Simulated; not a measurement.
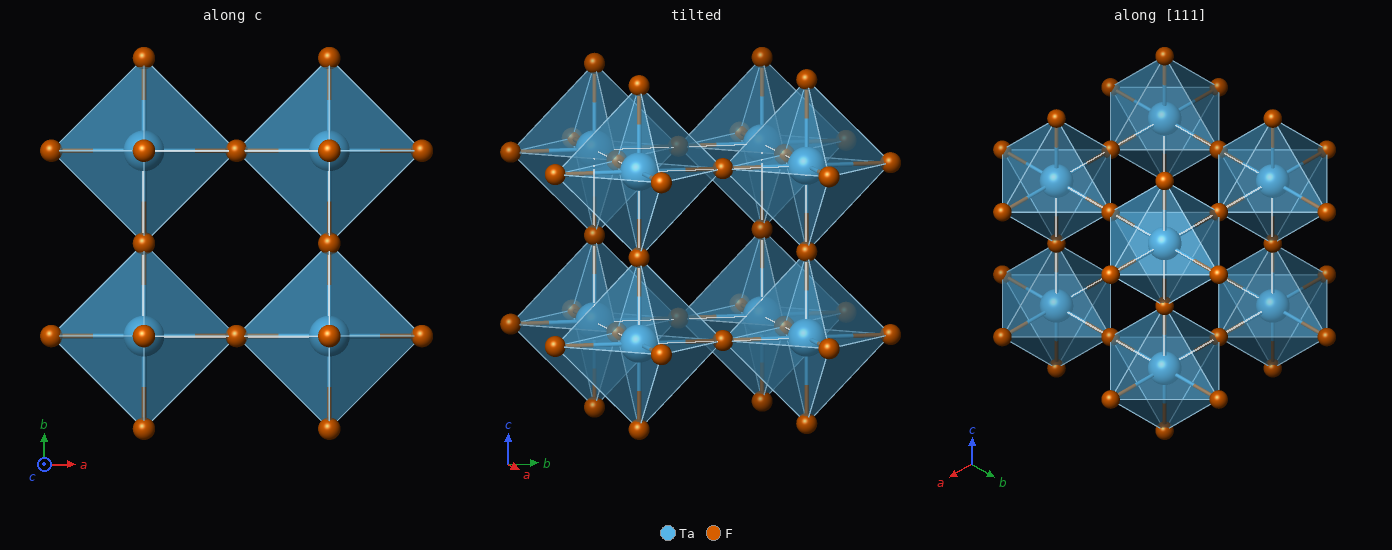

Polyhedral drawing of the structure, looking along the c axis, slightly off an axis and along [111]. Atoms at the boundary of the conventional unit cell (the box) are drawn once for each face, edge or corner they touch. Some atoms of the next cells are drawn as well.

Edges and angles: a = 3.90 Å, b = 3.90 Å, c = 3.90 Å, α = 90.00°, β = 90.00°, γ = 90.00°.

Sticks mark F–Ta up to 2.46 Å (cut-off distances).

The composition is TaF3.

Give the space group.

Answer. Pm-3m (No. 221), with Ta on 1a and F on 3d.

What is Ta bonded to?

Answer. Each Ta has six F in an octahedral arrangement at about 2.0 Å.

Describe the bonded network.

Answer. The bonds build a three-dimensional framework.

What polyhedra appear, and what do they share?

Answer. The polyhedra are TaF6 octahedra; they share corners.

Starting structure: a structure as deposited in the Crystallography Open Database. Earlier steps of the study may have refined or changed the cell and positions. It was run through an electronic-structure code as a DFT input.

At this level of theory the cell isn't at rest (compressed, at 25 GPa), so its distances can differ from those at equilibrium, the more so the softer the solid.

The run behind this (4 atoms in its input) took 15 s (wall time) on one thread of Arm Neoverse V1, with a peak memory of 0.4 GiB. Launch command: `dft run input.yaml --threads 1 --pin off --max-ram 3072MiB --backend cpu --events-out ev --progress --plain --runs-dir out`. The host was shared, so the time is rough. The program was a development build.
